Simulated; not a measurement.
```
Ta N
1.0
     2.63205   -4.55884    0.00000
     0.00000    0.00000   -4.91260
     7.89615    4.55884    0.00000
Ta N
12 6
Direct
  0.66660 0.24721 0.33340
  0.16660 0.24721 0.83340
  0.66680 0.24721 0.00000
  0.16680 0.24721 0.50000
  0.16660 0.24721 0.16660
  0.66660 0.24721 0.66660
  0.83340 0.75279 0.16660
  0.33340 0.75279 0.66660
  0.33320 0.75279 0.00000
  0.83320 0.75279 0.50000
  0.33340 0.75279 0.33340
  0.83340 0.75279 0.83340
  0.00000 0.50000 0.33333
  0.50000 0.50000 0.83333
  0.50000 0.50000 0.16667
  0.00000 0.50000 0.66667
  0.50000 0.00000 0.50000
  0.00000 0.00000 0.00000
```

Space group P-31m; a structure from a database of computed crystals, not necessarily the ambient phase.

These are results of DFT PBEsol, scalar-relativistic, plane waves, PAW, not measurements.

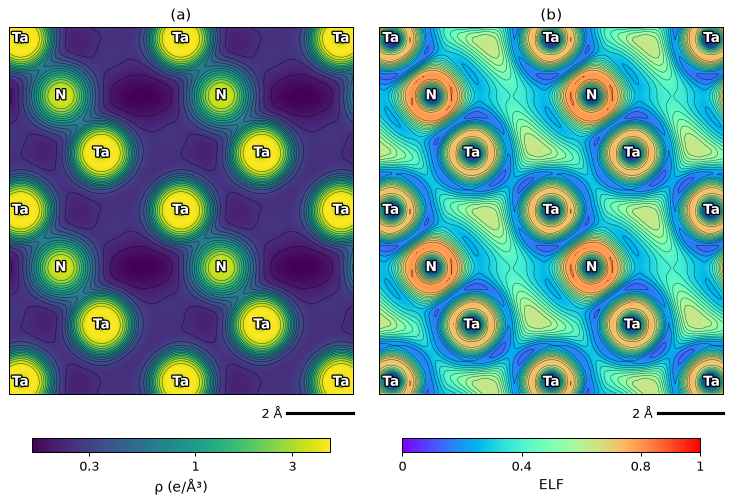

Ta2N. (a) valence electron density; (b) electron localisation function on the (101) plane of the calculation cell.

Core electrons are frozen (PAW), and the valence fields are smoothed inside the atomic spheres.

Q: Describe what can be read from this map.

A:
- The plane passes through Ta and N nuclei.
- Ta–N (2.15 Å): ρ is about 0.63 e/Å³ halfway; the ELF peaks at about 0.80 in the valence shell of N, 0.6 Å from its nucleus, and drops to about 0.20 between the two atoms (no shared electron pair shows on this line).
- Ta–Ta (3.00 Å): ρ is about 0.26 e/Å³ halfway; the ELF is about 0.25 at the midpoint: no localised pair shows between them.
- Ta–Ta (3.04 Å): the density is about 0.26 e/Å³ at the midpoint; the ELF is about 0.30 at the midpoint (no shared electron pair shows on this line).
- Between the atoms the lowest density in this plane is 0.16 e/Å³.
- The features right at Ta lie inside the PAW spheres, where the map follows smoothed inner orbitals and isn't to be read closely.

Q: Does the calculation make it a metal, or give it a gap?

A: It has no gap at the Fermi level in this calculation; for some compounds with open d or f shells that is a failure of the functional, or of the magnetic order tried, and not a property.

The PBEsol single point behind this (18 atoms in its input) needed 91 s (wall time) on 2 threads of Intel Xeon Platinum 8375C (Ice Lake), with a peak memory of 1.9 GiB. Launch command: `dft run input.yaml --threads 2 --pin off --max-ram 5120MiB --backend cpu --events-out ev --progress --plain --runs-dir out`. The host was shared, and the program was a development build.
